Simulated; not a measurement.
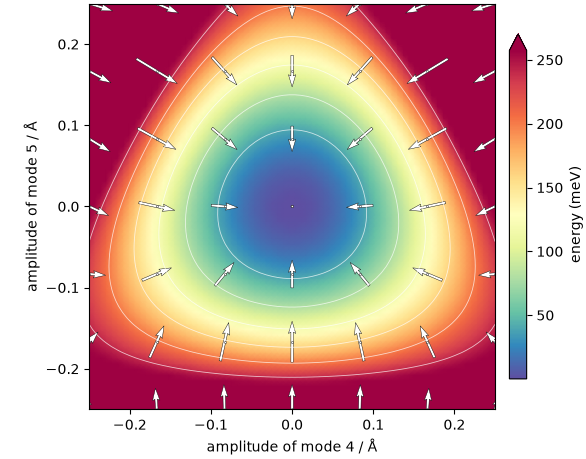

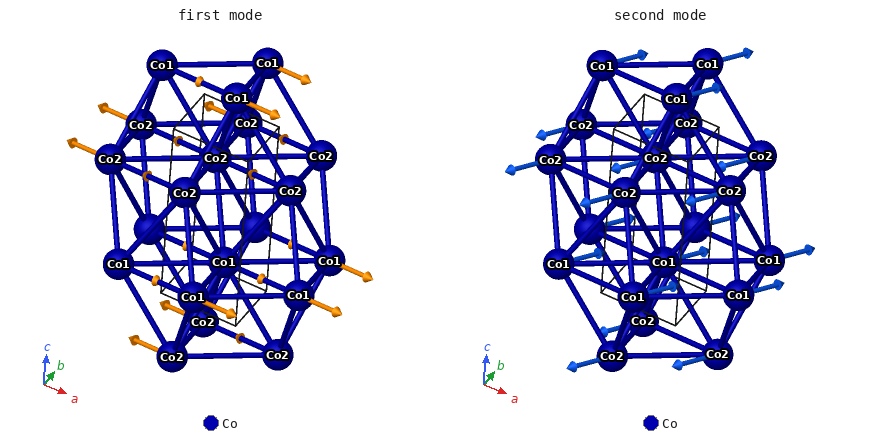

Energy landscape of Co (P6_3/mmc, No. 194; 2 atoms in the cell). The energy is mapped over two normal modes frozen in (zone-centre modes of the 2-atom cell of this scan). The first coordinate is: amplitude of mode 4 (149 cm⁻¹), largest displacement; the second: amplitude of mode 5 (149 cm⁻¹), largest displacement. Nothing is relaxed (the cell and all other modes fixed). Grid: 7 × 7 points; 28 points were computed and 21 follow by symmetry. Points are written as (first, second). All energies are given in meV per cell relative to the lowest grid point. The electronic state followed may not be the lowest one. Theory: DFT PBE, scalar-relativistic, plane waves, PAW. Settings: cutoff 520 eV, k-mesh 21×21×12 in the order of the run's cell vectors, gaussian smearing 0.15 eV, spin-polarised.

In the figure: a smooth colour map with a few white contour lines, dots at the grid points, arrows along the force (downhill), their lengths compressed, one colour for all values above the top of the scale. Between grid points the surface is interpolated. The second picture is the structure at the lowest point

**Where are the wells?**

The lowest grid point is at (0.000 Å, 0.000 Å). It is the only kind of minimum in the scanned range. The highest grid point, (−0.250 Å, 0.250 Å), lies 637 meV above the lowest.

The whole map (28 points run) took 18 min on 2 threads of Intel(R) Xeon(R) 6975P-C (Granite Rapids) (shared host).

PAW datasets: the set soft_1.
